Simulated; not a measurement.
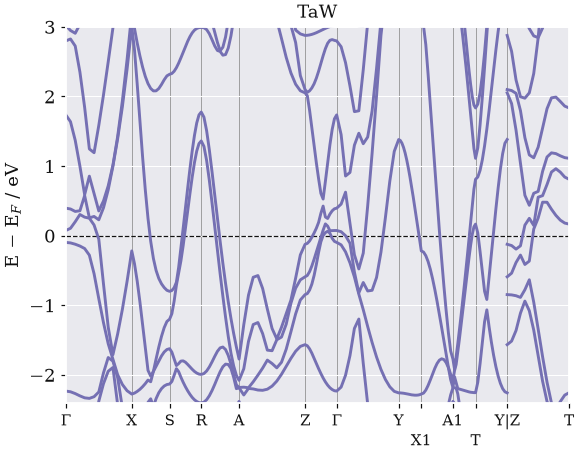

Band structure. Energies are counted from the Fermi level.

System: TaW, space group Cmmm (No. 65), 2 atoms in the primitive cell.

Space group Cmmm (No. 65). a = 3.228 Å, b = 4.614 Å, c = 4.521 Å, α = 90.00°, β = 90.00°, γ = 90.00°
| atom | site | symmetry | x | y | z |
| --- | --- | --- | --- | --- | --- |
| W | 2c | mmm | 0.5000 | 0.0000 | 0.5000 |
| Ta | 2a | mmm | 0.0000 | 0.0000 | 0.0000 |

PBEsol, built-in PAW, no spin polarisation, no spin-orbit coupling, 10×10×6 k mesh, 420 eV cutoff, Fermi-Dirac smearing of 0.05 eV.

**Is there a gap at the Fermi level?**

A metal: bands cross the Fermi level along this path.

**Which levels at Γ lie nearest to the Fermi level?**

At Γ the nearest levels lie 0.10 eV below and 0.07 eV above the Fermi level.

Spin-orbit coupling is left out, which matters for W and Ta. The PAW data sets were made with another functional. The cell is at −5 GPa in this functional. The cell comes from a database of computed structures, and whether it is the stable form of this composition wasn't checked. Bands are joined in order of energy, so crossings between the computed points show as kinks or gaps. In reduced coordinates of the cell that was run, X is (0.372, 0.372, 0), S is (0, 0.5, 0), R is (0, 0.5, 0.5), A is (0.372, 0.372, 0.5), Z is (0, 0, 0.5), Y is (−0.5, 0.5, 0), X1 is (−0.372, 0.628, 0), A1 is (−0.372, 0.628, 0.5) and T is (−0.5, 0.5, 0.5).

Timing: the PBEsol band structure behind this (2 atoms in its input) took 11 s of wall time on 2 threads of AMD EPYC (Zen 3), with a peak memory of 0.43 GiB. The command was `dft run input.yaml --threads 2 --pin off --max-ram 5632MiB --backend cpu --events-out ev --progress --plain --runs-dir out`. The host was shared, and the program was a development build.
